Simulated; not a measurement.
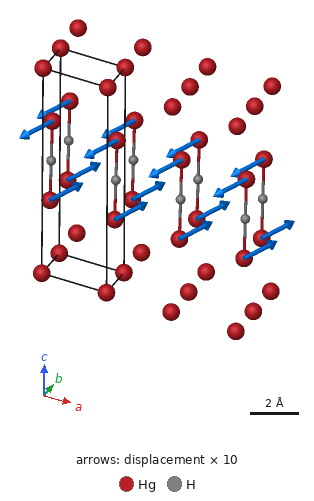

This is a relaxation of a crystal of Hg3H (set up in P-1). The starting structure is drawn; blue arrows show the displacements (the part carried along by the change of the cell is left out), magnified 10 times.

The picture is a ball-and-stick view of the cell of the calculation, repeated 3 × 2 × 1 with one cell outlined, seen slightly off an axis.

Case: 1 H put on empty site 1 of 1 host cells, relaxed.

Computed with DFT PBE, scalar-relativistic, plane waves, PAW. Set-up: plane-wave cutoff 420 eV; k-point mesh 12 × 12 × 4; occupations gaussian; smearing width 0.1 eV; no spin polarisation; cell and atoms relaxed; force threshold 0.025 eV/Å; at most 70 steps.

Q: Which element moves most?

A: Mercury: up to 0.18 Å, against 0.00 Å for hydrogen.

Q: Describe the change and its energy.

A: The largest moves relative to the cell, 0.18 Å, are those of Hg atoms. H stays in place. The drawn cell changes as follows: a 3.242 → 3.362 Å (+3.7 %), b 3.281 → 3.324 Å (+1.3 %), c 8.908 → 9.265 Å (+4.0 %), α 88.4° → 82.1°, β 97.3° → 94.1°, γ 108.9° → 119.3°; the volume changes by +0.5 %. Near-neighbour distances that change, for instance: H–Hg 1.868 → 1.876 Å. The space group, which depends on the tolerance, stays P-1 (No. 2). The energy falls by 50.0 meV per cell of the calculation in 11 accepted moves (16 points after the start). Largest force component: 0.034 eV/Å at the start, 0.0014 eV/Å at the end. Pressure: 0.46 GPa at the start and 0.01 GPa at the end. The line search rejected the trial steps at points 3, 8, 12, 14 of the run, counted from 0. The SCF was repeated once at an unchanged geometry on a basis and grid sized afresh for the cell, which shifted the energy by 2.3 meV per cell of the calculation at most. The run took 6.5 min on 2 threads of Arm Neoverse V1 (shared host), peak memory 0.86 GiB.
